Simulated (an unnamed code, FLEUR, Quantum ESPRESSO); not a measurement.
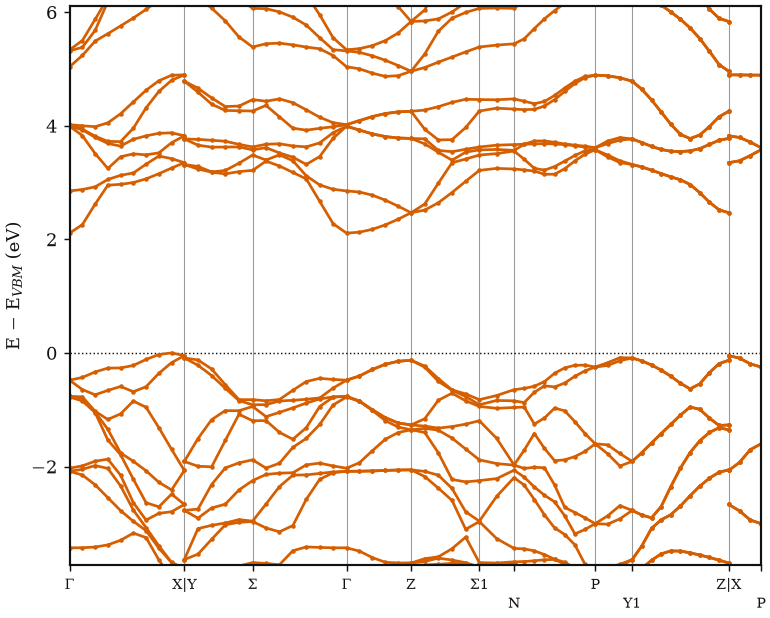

Band structure. Energies are counted from the top of the valence band. The path has few k points, so lines between them are rough.

### Which system does the plot belong to?
A. anatase TiO2, space group I4_1/amd, 6 atoms in the primitive cell (a = 3.784 Å, c = 9.515 Å (tetragonal axes)); PBE
B. TiW, space group Cmmm (No. 65), 2 atoms in the primitive cell (a = 2.76 Å, b = 2.76 Å, c = 4.47 Å, α = 90.00°, β = 90.00°, γ = 109.49°); PBEsol
C. KNbO3, space group P4mm, 5 atoms in the cell (a = 3.996 Å, c = 4.063 Å (tetragonal axes)); PBE

A. The material is gapped. The gap along this path is 2.11 eV and indirect, from the valence-band top between Γ and X to the conduction-band bottom at Γ; the smallest direct gap is 2.46 eV, between Γ and Z. At Y1 the top valence band lies only 0.09 eV lower. The top valence band spans 0.8 eV and the lowest conduction band 1.5 eV. The direct gaps are 2.59 eV at Γ, 4.04 eV at Σ1 and 2.60 eV at Z. A body-centred tetragonal lattice: the path Γ–X|Y–Σ–Γ–Z–Σ1–N–P–Y1–Z|X–P runs through the special points of its Brillouin zone.

Level of theory: PBE, all-electron, no spin polarisation, no spin-orbit coupling, 10×10×10 k mesh, Fermi-Dirac smearing of 0.05 eV; code FLEUR MaX-R8.1 (later development tree).

LDA, GGA and most meta-GGA functionals understate gaps. In reduced coordinates of the cell that was run, X is (0, 0, 0.5), Y is (−0.079, 0.079, 0.5), Σ is (−0.29, 0.29, 0.29), Z is (0.5, 0.5, −0.5), Σ1 is (0.29, 0.71, −0.29), N is (0, 0.5, 0), P is (0.25, 0.25, 0.25) and Y1 is (0.5, 0.5, −0.079).

Time and hardware: wall time on one thread of Arm Neoverse V2 or Intel Xeon at 2.5 GHz (Skylake/Cascade Lake). PBEsol band structure in the unnamed code (2 atoms), 1.8 min. The hosts were shared, so the times are rough. One program was a development build of the unnamed code.
